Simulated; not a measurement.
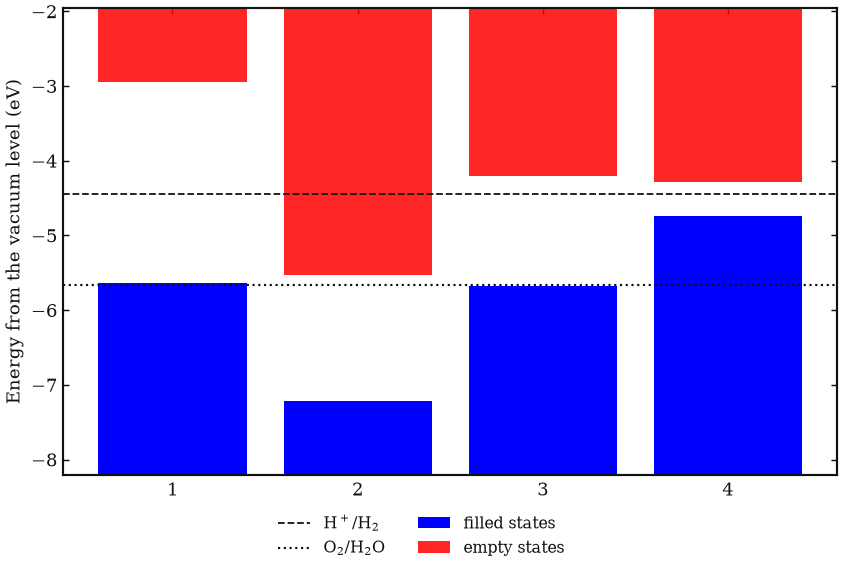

Band edges of slabs and sheets against the vacuum level (both faces alike; atoms relaxed; no spin-orbit coupling; edges read on the k mesh, good to about 0.1 eV). The lines mark the redox levels of water at pH 0 (−4.44 and −5.67 eV). DFT PBE, scalar-relativistic, plane waves, PAW, no spin polarisation.

Q: Which column is which? The systems: a (111) slab cut from Cu2O (Pn-3m), ended by O planes, 30 atoms in the cell; a (100) slab cut from AlN (P6_3mc), ended by AlN planes, 20 atoms in the cell; a (100) slab cut from GaN (P6_3mc), ended by GaN planes, 16 atoms in the cell; a (101) slab cut from Ga2O3 (R-3c), ended by O planes, 30 atoms in the cell.

A: 1 is AlN(100) (ionisation potential 5.64 eV, electron affinity 2.95 eV); 2 is Ga2O3(101) (ionisation potential 7.21 eV, electron affinity 5.54 eV); 3 is GaN(100) (ionisation potential 5.67 eV, electron affinity 4.21 eV); 4 is Cu2O(111) (ionisation potential 4.74 eV, electron affinity 4.29 eV).

Semilocal functionals usually give gaps that are too small.

Time and hardware: 4 timed runs behind this (PBE relaxation; inputs of 16 to 30 atoms) took 1.8 to 7.1 min of wall time each, on 4 to 8 threads of Arm Neoverse V1 or Arm Neoverse V2. The hosts were shared with other jobs. The program was a development build.
